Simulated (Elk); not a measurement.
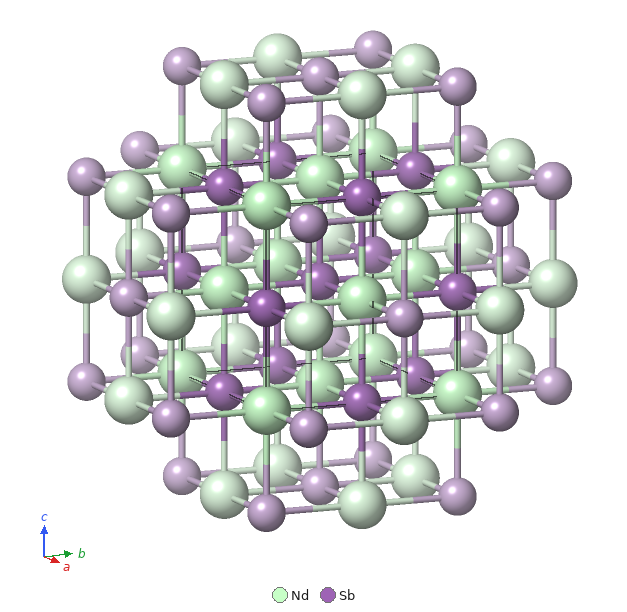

An orthographic ball-and-stick view of the structure, slightly off an axis. Atoms at the boundary of the conventional unit cell (the box) are drawn once for each face, edge or corner they touch. Neighbours across the faces are drawn wherever a bond reaches them, in fainter colours.

Cell dimensions are a = 6.33 Å, b = 6.33 Å, c = 6.33 Å, α = 90.00°, β = 90.00°, γ = 90.00°.

Q: What ratio of elements does the structure have?

A: NdSb. The cell holds 4 Nd, 4 Sb, counting shared atoms by their share.

Q: What lattice type does the structure have?

A: Face-centred cubic.

Q: Give the space group.

A: Fm-3m (No. 225), with Nd on 4a and Sb on 4b.

Q: Give the prototype.

A: Rock salt (NaCl type).

Q: Describe the coordination of Nd.

A: Each Nd has six Sb in an octahedral arrangement at about 3.2 Å.

Q: Does the bonding give isolated units, chains, sheets or a framework?

A: The bonds build a three-dimensional framework.

Its origin is a structure as deposited in the Crystallography Open Database. Earlier steps of the study may have refined or changed the cell and positions. Elk was used for an electronic-structure calculation on it.

Run time: the Elk run behind this (2 atoms in its input) took 2.8 min (wall time) on one thread of Intel Xeon 6975P-C (Granite Rapids). Launch command: `OMP_NUM_THREADS=1 elk`. The host was shared with other jobs.
